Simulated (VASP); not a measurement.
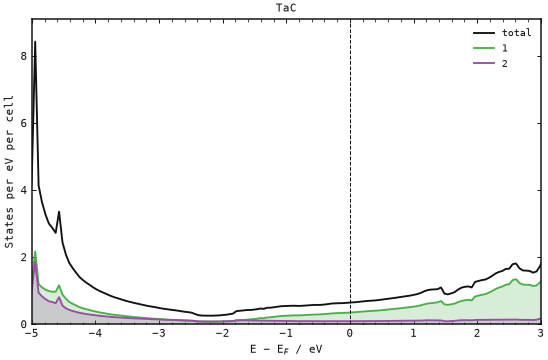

Density of states. Energies are counted from the Fermi level. The partial curves are projected inside the PAW spheres; the rest of the total lies in parts that aren't drawn and between the spheres.

Structure: rocksalt TaC, space group Fm-3m, 2 atoms in the primitive cell; cubic a = 4.478 Å.

VASP; PBE, VASP PAW PBE potentials, release 64 (Ta_pv, C), no spin polarisation, no spin-orbit coupling, 16×16×16 k mesh in the self-consistent step, 520 eV cutoff, Gaussian smearing of 0.1 eV.

The numbered curves are projections. Which is which? The candidates: C p, Ta d.

Answer. 1 is Ta d; 2 is C p.

Metal or insulator, and how many states lie at the Fermi level?

Answer. It is a metal. The density of states at the Fermi level is about 0.64 per eV and cell (mean within 0.25 eV), or 0.32 per atom.

The density of states was taken on a 24×24×24 mesh with the tetrahedron method. Spin-orbit coupling is left out, which matters for Ta. The cell was derived from a database entry in an earlier step, so it needn't be the measured one.

Timing: the VASP run behind this (2 atoms in its input) took 32 s (wall time) on one MPI rank of Intel Xeon 6975P-C (Granite Rapids). Launch command: `mpirun -np 1 vasp_std > vasp.out`. The host was shared with other jobs.
